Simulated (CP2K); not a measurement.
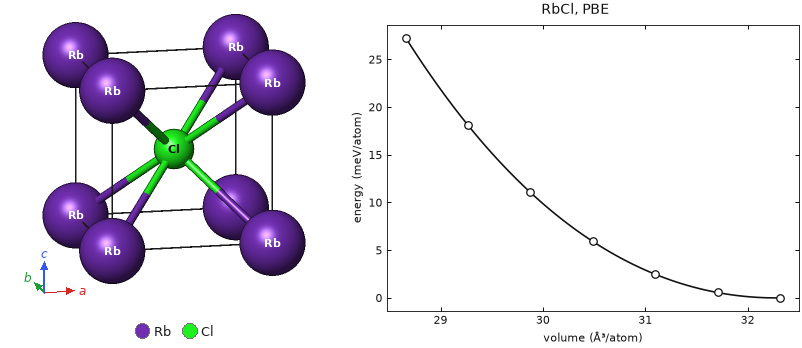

The picture above shows the energy against volume for RbCl, space group Pm-3m (No. 221). The conventional cell is drawn beside the plot.

The given structure:
```
Rb Cl
1.0
     3.93597    0.00000    0.00000
     0.00000    3.93597    0.00000
     0.00000    0.00000    3.93597
Rb Cl
1 1
Direct
  0.00000 0.00000 0.00000
  0.50000 0.50000 0.50000
```

Computed with CP2K 2026.2: DFT in Gaussian orbitals with a plane-wave density, no spin polarisation; energies at scaled volumes of the given cell, shape and fractions fixed, counted from the fit's minimum, third-order Birch-Murnaghan fit. Level: PBE.

k mesh 7×7×7; occupations Fermi–Dirac; smearing width 0.05 eV; potentials GTH PBE with UZH TZVP basis; density cutoff 6123 eV; program settings ngrids 5, rel cutoff ry 60, cutoff ry 450, basis sets Rb TZVP-MOLOPT-PBE-GTH-q9, basis sets Cl TZVP-MOLOPT-PBE-GTH-q7.

From this curve and the settings, what does the calculation give for the pressure at the same points?

The pressure falls from 2.71 GPa at volume 28.66 Å³/atom to −0.02 GPa at 32.32 Å³/atom.

```json
{"volume (Å³/atom)": "28.66", "pressure (GPa)": "2.71"}
{"volume (Å³/atom)": "29.27", "pressure (GPa)": "2.12"}
{"volume (Å³/atom)": "29.88", "pressure (GPa)": "1.59"}
{"volume (Å³/atom)": "30.49", "pressure (GPa)": "1.12"}
{"volume (Å³/atom)": "31.10", "pressure (GPa)": "0.69"}
{"volume (Å³/atom)": "31.71", "pressure (GPa)": "0.32"}
{"volume (Å³/atom)": "32.32", "pressure (GPa)": "-0.02"}
```

Limits of the calculation: the fit and the printed pressures don't fully agree, or the minimum lies near the end of the range.

Time and hardware: the PBE equation of state behind this (2 atoms in its input) took 78 s of wall time on one thread of Intel Xeon 6975P-C (Granite Rapids). The host was shared with other jobs.
